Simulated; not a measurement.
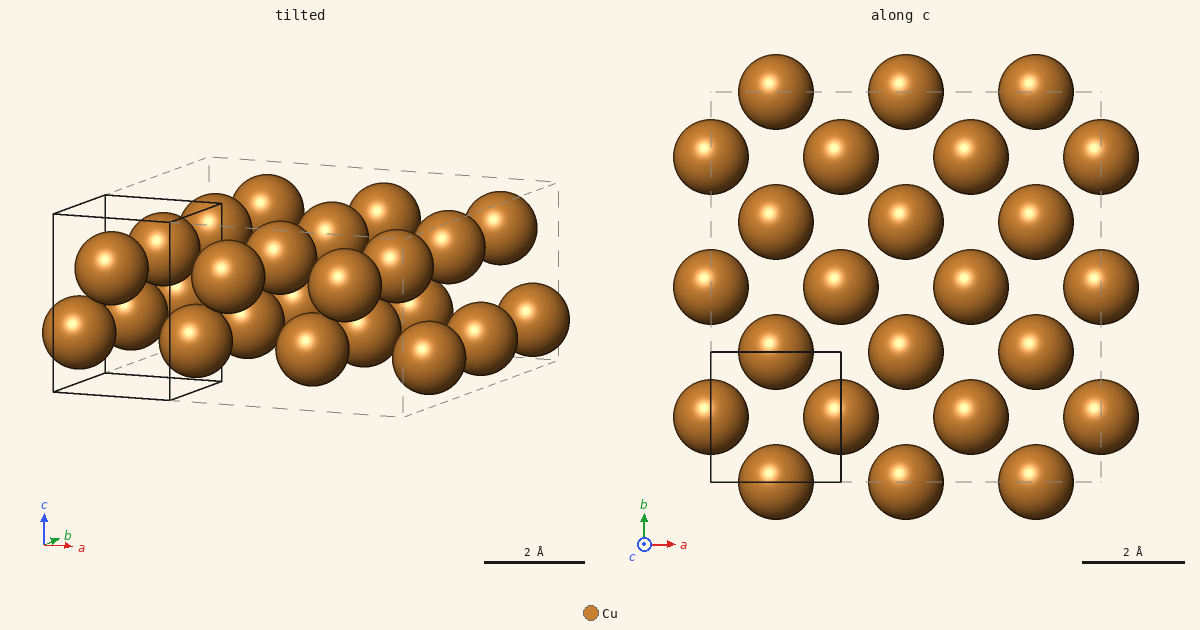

The crystal in a spheres-only representation, seen slightly off an axis and along the c axis. 3×3×1 cells are drawn; the solid outline is the conventional unit cell.

In words:

The element is copper. The symmetry is that of P4/nmm (No. 129), on a primitive tetragonal lattice. The cell holds two atoms.

Its origin is a structure as deposited in the Crystallography Open Database. The cell was then strained or its atoms displaced on purpose. It was run through an electronic-structure code as a DFT input.

At this level of theory the run's own cell isn't at rest (compressed, at 7 GPa and force components up to 1.6 eV/Å), so its distances can differ from those at equilibrium, the more so the softer the solid.

Cost: the PBE single point behind this (2 atoms in its input) took 5.5 s of wall time on 2 threads of Arm Neoverse V2, with a peak memory of 0.45 GiB. The host was shared, so the time is rough. The program was a development build.
